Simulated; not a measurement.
VCu3S4, space group P-43m (No. 215), a = 5.432 Å, b = 5.432 Å, c = 5.432 Å, α = 90.00°, β = 90.00°, γ = 90.00°

| site | Wyckoff | x | y | z |
| --- | --- | --- | --- | --- |
| V | 1a | 0.0000 | 0.0000 | 0.0000 |
| Cu | 3d | 0.5000 | 0.0000 | 0.0000 |
| S | 4e | 0.2356 | 0.2356 | 0.2356 |

Source: the geometry relaxed with DFT PBE, scalar-relativistic, plane waves, PAW.

Q: Describe the coordination of V.

A: VS4: an essentially ideal tetrahedron (coordination number 4, S = 0.00; next best see-saw, S = 9.8). Bonds: 4 × V–S 2.22 Å. The next neighbour, not counted, lies at 2.72 Å.

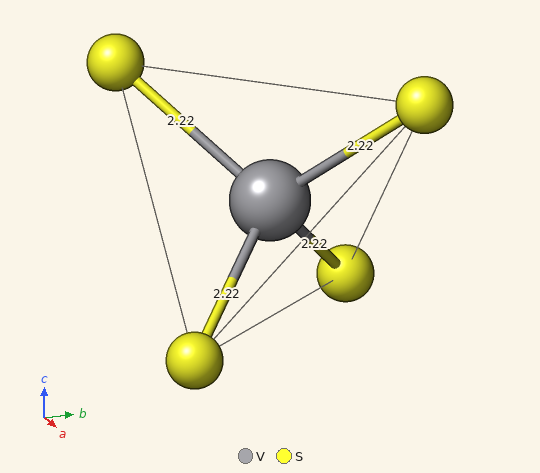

The polyhedron about V. The shape measure S (0 to 100) is the computed least-squares distance from an ideal polyhedron; S = 0 means ideal.

The PBE cell relaxation behind this (8 atoms in its input) took 28 s of wall time on 4 threads of Arm Neoverse V1, with a peak memory of 0.59 GiB. The host was shared with other jobs. The program was a development build.
